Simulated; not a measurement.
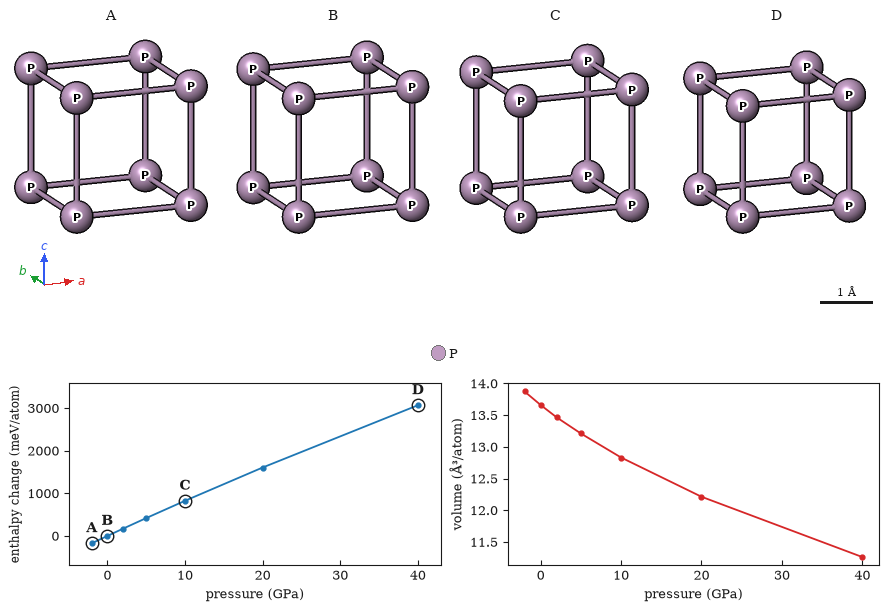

Members of a series of calculations on crystalline P (set up in Pm-3m), marked on the first curve. A ball-and-stick model of the cell of the calculation, seen slightly off an axis.

All numbers below come from DFT PBEsol+D3(BJ), scalar-relativistic, plane waves, PAW. Set-up: plane-wave cutoff 420 eV; k-point mesh 18 × 18 × 18; occupations gaussian; smearing width 0.1 eV; no spin polarisation.

Question: How does the crystal respond to pressure?

Answer: The structure is relaxed at several pressures. A (pressure −2.0 GPa): enthalpy change −172 meV/atom, volume 13.87 Å³ per atom. B (pressure 0.0 GPa): enthalpy change 0.0 meV/atom, volume 13.66 Å³ per atom. C (pressure 10.0 GPa): enthalpy change 825 meV/atom, volume 12.83 Å³ per atom. D (pressure 40.0 GPa): enthalpy change 3068 meV/atom, volume 11.26 Å³ per atom. The rest compares A with D. Cell: a = b = c 2.403 → 2.242 Å (−6.7 %). Volume −18.8 %. Some distances before and after: P–P 2.403 → 2.242 Å.

Cost: 7 of the runs behind this took 7 to 31 s of wall time each (median 14 s), on one thread of Arm Neoverse V2 or Intel Xeon Platinum 8259CL (Skylake/Cascade Lake). Among them: PBEsol+D3(BJ) cell relaxation, 14 s. The hosts were shared, and the program was a development build.
